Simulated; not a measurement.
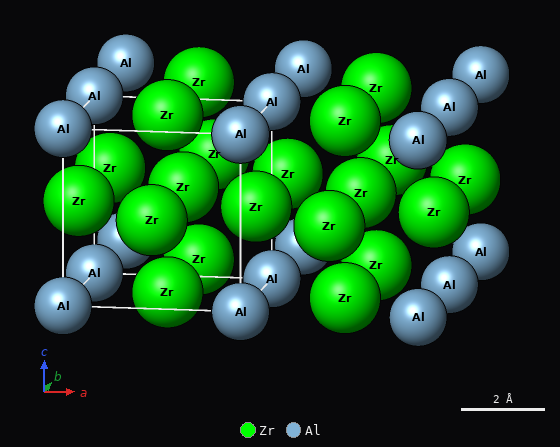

Reference structure: a symmetric starting cell of Zr3Al (made from another compound by putting Al in place of In). The picture is a spheres-only view of the cell of the calculation, repeated 2 × 2 × 1 with one cell outlined, seen slightly off an axis.

The calculation used DFT PBE, scalar-relativistic, plane waves, PAW. (plane-wave cutoff 420 eV; k-point mesh 10 × 10 × 10; occupations gaussian; smearing width 0.1 eV; no spin polarisation)

Change: All lengths are scaled by +3.9 % (volume +12.1 %), the atoms keeping their fractional coordinates. No relaxation follows. The starting cell wasn't computed here and needn't be at equilibrium, so pressure and forces aren't due to the change alone.

Input file:
```yaml
crystal:
  lattice:
    - [4.544958306, 0.0, 0.0]
    - [0.0, 4.544958306, 0.0]
    - [0.0, 0.0, 4.544958306]
  atoms:
    - { symbol: Zr, position: [0.0, 0.5, 0.5] }
    - { symbol: Zr, position: [0.5, 0.0, 0.5] }
    - { symbol: Zr, position: [0.5, 0.5, 0.0] }
    - { symbol: Al, position: [0.0, 0.0, 0.0] }
basis:
  ecutwfc: 420
kpoints:
  mp_grid: { grid: [10, 10, 10] }
hamiltonian:
  xc: pbe
scf:
  occupations: { method: gaussian, width: 0.1 }
output:
  forces: true
  stress: true
  eigenvalues: true
```

### What does the calculation give for the changed structure?

The pressure is −9.0 GPa (not all of it need come from the change, since the unchanged cell can be under pressure at this level too). All forces vanish by symmetry. Among the bonded contacts that change: Al–Zr 3.094 → 3.214 Å, Zr–Zr 3.094 → 3.214 Å. The space group stays Pm-3m (No. 221).

Drawn alike, the variant:

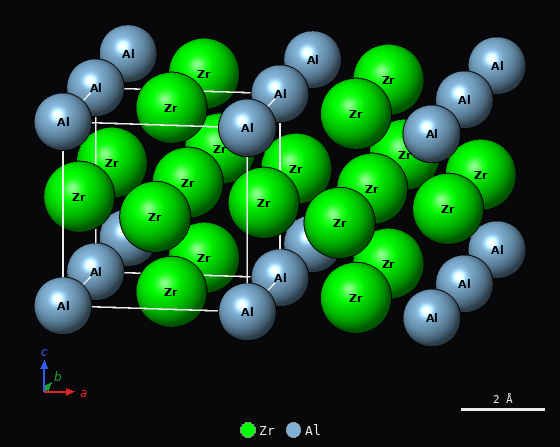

Cost: the PBE single point behind this (4 atoms in its input) needed 3 s of wall time on one thread (processor not recorded). The program was a development build.
